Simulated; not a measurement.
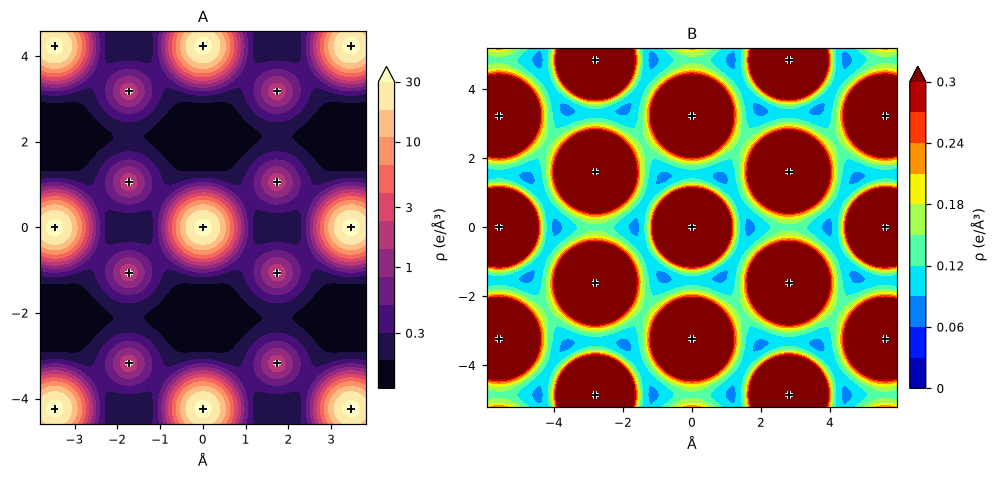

The valence electron density of 2 systems, each on a plane through atoms (crosses mark nuclei in the plane).

Method: DFT PBEsol, scalar-relativistic, plane waves, PAW.

System 1: SrAg₅, the (001) plane of the conventional cell. Space group P6/mmm; computed without spin polarisation.

System 2: HfH₂, the (010) plane of the conventional cell. Space group I4/mmm.

```yaml
crystal:
  lattice:
    - [3.46427, 0.00000, 0.00000]
    - [0.00000, 3.46427, 0.00000]
    - [0.00000, 0.00000, 4.23767]
  atoms:
    - { symbol: Hf, position: [0.00000, 0.00000, 0.00000] }
    - { symbol: Hf, position: [0.50000, 0.50000, 0.50000] }
    - { symbol: H, position: [0.00000, 0.50000, 0.25000] }
    - { symbol: H, position: [0.50000, 0.00000, 0.75000] }
    - { symbol: H, position: [0.50000, 0.00000, 0.25000] }
    - { symbol: H, position: [0.00000, 0.50000, 0.75000] }
```

Question: Which map belongs to which system?

Answer: Panel A is system 2, HfH₂: the plane holds Hf and H. Hf–H (2.03 Å): the density is about 0.66 e/Å³ at the midpoint. Panel B is system 1, SrAg₅: the plane holds Sr and Ag. Sr–Ag (3.23 Å): the density is about 0.11 e/Å³ at the midpoint.

Of two timed runs behind this (PBEsol cell relaxation; inputs of 3 to 6 atoms), the shorter needed 67 s of wall time and the longer 94 s, on one thread of Arm Neoverse V1. Launch command: `dft run input.yaml --threads 1 --pin off --max-ram 2560MiB --backend cpu --events-out ev --progress --plain --runs-dir out`. The hosts were shared, and the program was a development build.
